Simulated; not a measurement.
# Calculations on VPt$_{2}$

**1. Relaxation**

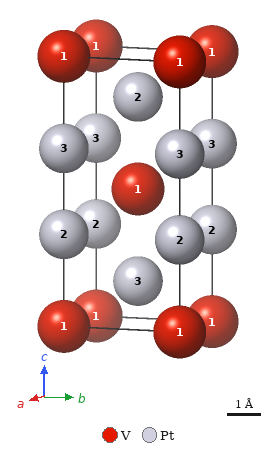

Crystalline VPt2 (set up in Immm), before the relaxation. The picture is a spheres-only view of the conventional cell (2 times the calculation's cell), seen slightly off an axis. Lengths and directions refer to the drawn axes.

Computed with an electronic-structure code, DFT r2SCAN, scalar-relativistic, plane waves, PAW.

Input
```yaml
crystal:
  lattice:
    - [-1.365, 1.9, 4.1615]
    - [1.365, -1.9, 4.1615]
    - [1.365, 1.9, -4.1615]
  atoms:
    - { symbol: V, position: [0.0, 0.0, 0.0] }
    - { symbol: Pt, position: [0.341, 0.341, 0.0] }
    - { symbol: Pt, position: [0.659, 0.659, 0.0] }
basis:
  ecutwfc: 500
kpoints:
  mp_grid: { grid: [18, 18, 18] }
hamiltonian:
  xc: r2scan
scf:
  occupations: { method: gaussian, width: 0.1 }
output:
  forces: true
  stress: true
  eigenvalues: true
relax:
  adjacent_minimum: "off"
  f_tol: 0.005
  max_steps: 80
  cell: { stress_tol: 0.05 }
```

Launched with:
```bash
dft run input.yaml --threads 1 --pin off --max-ram 2560MiB --backend cpu --events-out ev --progress --plain --runs-dir out
```

Predict the outcome.

Answer. The largest moves relative to the cell, 0.012 Å, are those of Pt2 and Pt3. Pt2 goes along −c. V stays in place. The drawn cell changes as follows: a 2.730 → 2.720 Å (−0.3 %), b 3.800 → 3.796 Å (−0.1 %), c 8.323 → 8.368 Å (+0.5 %); the volume changes by +0.1 %. Near-neighbour distances that change, for instance: Pt2–Pt3 2.647 → 2.685 Å, Pt2–Pt3 (another image) 2.787 → 2.775 Å, Pt2–Pt2 2.730 → 2.720 Å, V1–V1 2.730 → 2.720 Å. The space group stays Immm (No. 71). After 3 accepted moves (5 points after the start) the energy has fallen by 8.3 meV per cell of the calculation. The largest force component goes from 0.42 to under 0.0001 eV/Å. Pressure: 0.40 GPa at the start and 0.00 GPa at the end. The line search rejected the trial step at point 1 of the run, counted from 0. At 1 point the geometry stayed and the basis and grid were re-selected for the new cell (energy shift of less than 0.05 meV per cell of the calculation at most each time).

**2. A change**

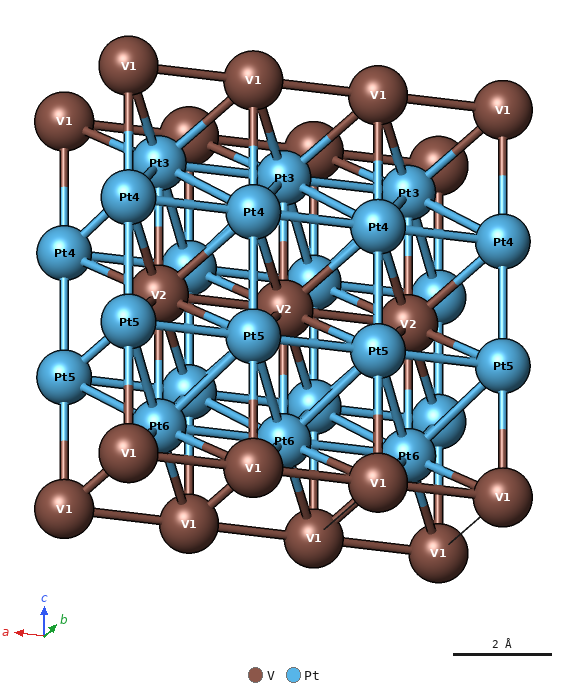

The starting point is solid VPt2 (set up in Immm). A ball-and-stick model of the cell of the calculation, repeated 3 × 1 × 1 with one cell outlined, seen from a free direction.

These are results of an electronic-structure code, DFT r2SCAN, scalar-relativistic, plane waves, PAW, not measurements. (plane-wave cutoff 500 eV; k-point mesh 14 × 10 × 4; occupations gaussian; smearing width 0.1 eV; no spin polarisation)

The variant: Equal strain along all axes, −6.0 %, is applied. The cell is then held and the atoms relaxed.

Predict the response.

The volume changes by −16.9 %, with a 2.720 → 2.557 Å (−6.0 %), b 3.796 → 3.568 Å (−6.0 %), c 8.368 → 7.866 Å (−6.0 %). The largest moves relative to the cell, 0.006 Å, are those of Pt3, Pt4, Pt5 and Pt6. Pt5 goes along −c. V stays in place. Some distances before and after: Pt–V 2.841 → 2.664 Å, Pt–Pt 2.775 → 2.601 Å, Pt–Pt 2.720 → 2.557 Å, V–V 2.720 → 2.557 Å. The space group stays Immm (No. 71). It costs 500 meV per atom. Pressure: 0.0 GPa before, 78.7 GPa after. The principal stresses (compression positive) are 80.3 GPa along a, 79.6 GPa along b, 76.2 GPa along c.

The changed structure in the same view:

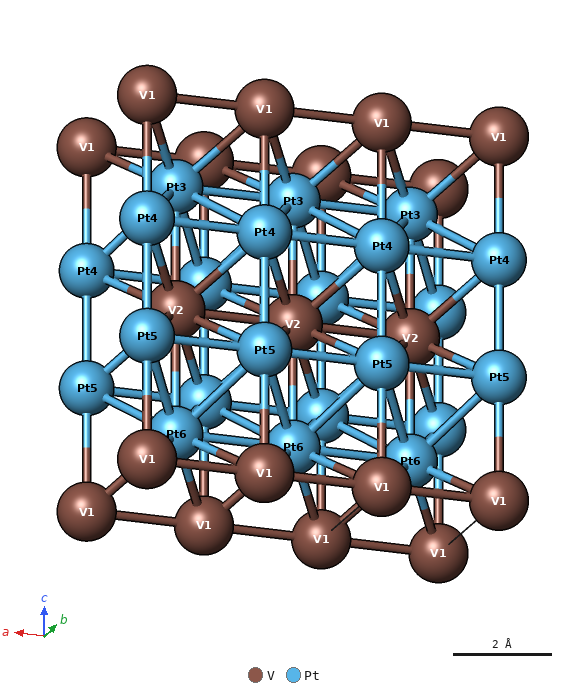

**3. Series**

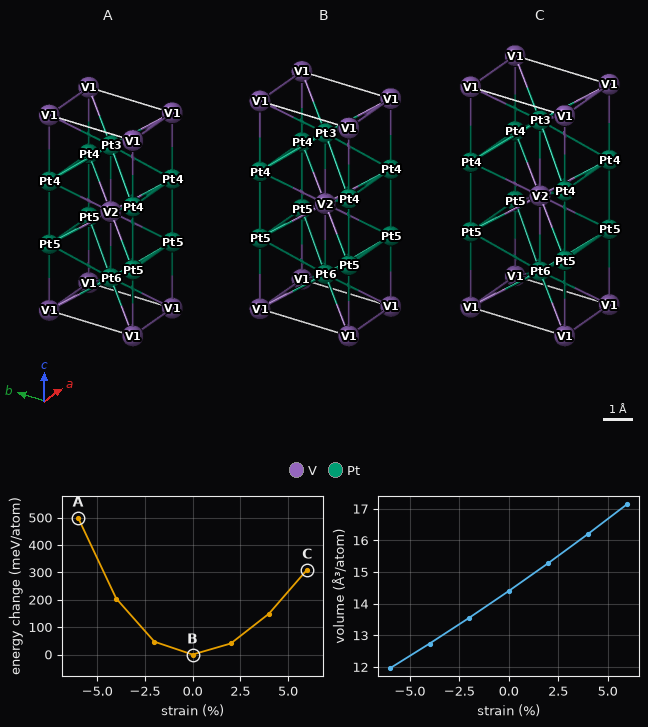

Members of a series of calculations on solid VPt₂ (set up in Immm), marked on the first curve. Style: ball-and-stick. Shown: the cell of the calculation, from a free direction.

Theory: DFT r2SCAN, scalar-relativistic, plane waves, PAW. Set-up: plane-wave cutoff 500 eV; k-point mesh 14 × 10 × 4; occupations gaussian; smearing width 0.1 eV; no spin polarisation.

> Which kind of strain is it, and how does the structure respond?

Equal strain along all axes, cell held, atoms relaxed. A (strain −6.0 %): energy change 500 meV/atom, volume 11.96 Å³ per atom. B (strain 0.0 %): energy change 0.0 meV/atom, volume 14.40 Å³ per atom. C (strain 6.0 %): energy change 310 meV/atom, volume 17.15 Å³ per atom. The rest compares A with C. The volume changes by +43.4 %, with a 2.557 → 2.884 Å (+12.8 %), b 3.568 → 4.024 Å (+12.8 %), c 7.866 → 8.870 Å (+12.8 %). Among the bonded contacts that change: Pt–V 2.664 → 3.035 Å, Pt–Pt 2.601 → 2.966 Å, Pt–Pt 2.557 → 2.884 Å.

Wall times, where recorded: r2SCAN single point (6 atoms), 25 s on one thread of AMD EPYC 9R45 (Zen 5); r2SCAN relaxation (6 runs, 6 atoms), 70 s to 2.3 min each on one thread of AMD EPYC 9R45 (Zen 5); r2SCAN cell relaxation (3 atoms), 13 min on one thread of Arm Neoverse V1. The times give a sense of scale, and aren't a controlled comparison. The hosts were shared with other jobs. The program was a development build.
